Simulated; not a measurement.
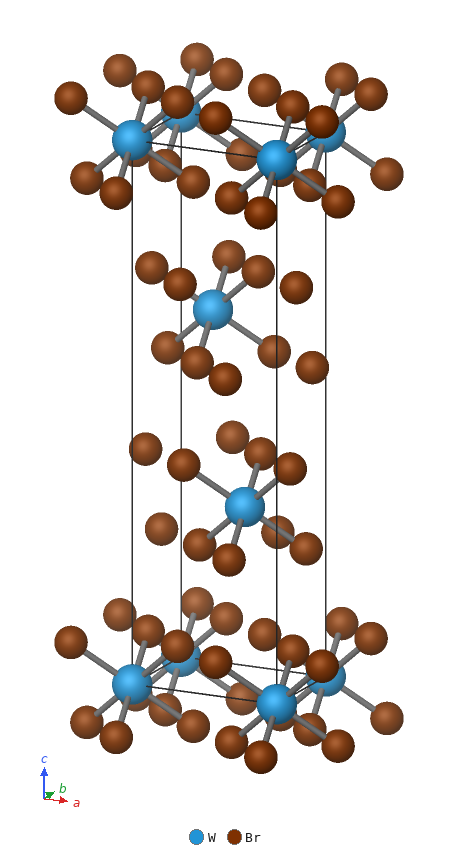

A ball-and-stick rendering, viewed slightly off an axis. The frame is the conventional unit cell; atoms at its boundary are shown with their periodic copies. Some atoms of the next cells are drawn as well.

Pairs joined by sticks: Br–W up to 3.11 Å (cut-off distances).

The composition is WBr6.

**Which atoms are bonded to Br?**

Each Br has one W.

**What is W bonded to?**

Six Br in an octahedral arrangement.

**In how many dimensions do the bonds extend?**

The bonds build separate WBr6 groups.

Its origin is a structure listed in the Materials Project. The picture shows the end point of a geometry optimisation with DFT PBE+D3(BJ), scalar-relativistic, plane waves, PAW.

Time and hardware: the PBE+D3(BJ) cell relaxation behind this (7 atoms in its input) took 47 s of wall time on 2 threads of Arm Neoverse V2, with a peak memory of 0.62 GiB. The host was shared, so the time is rough. The program was a development build.
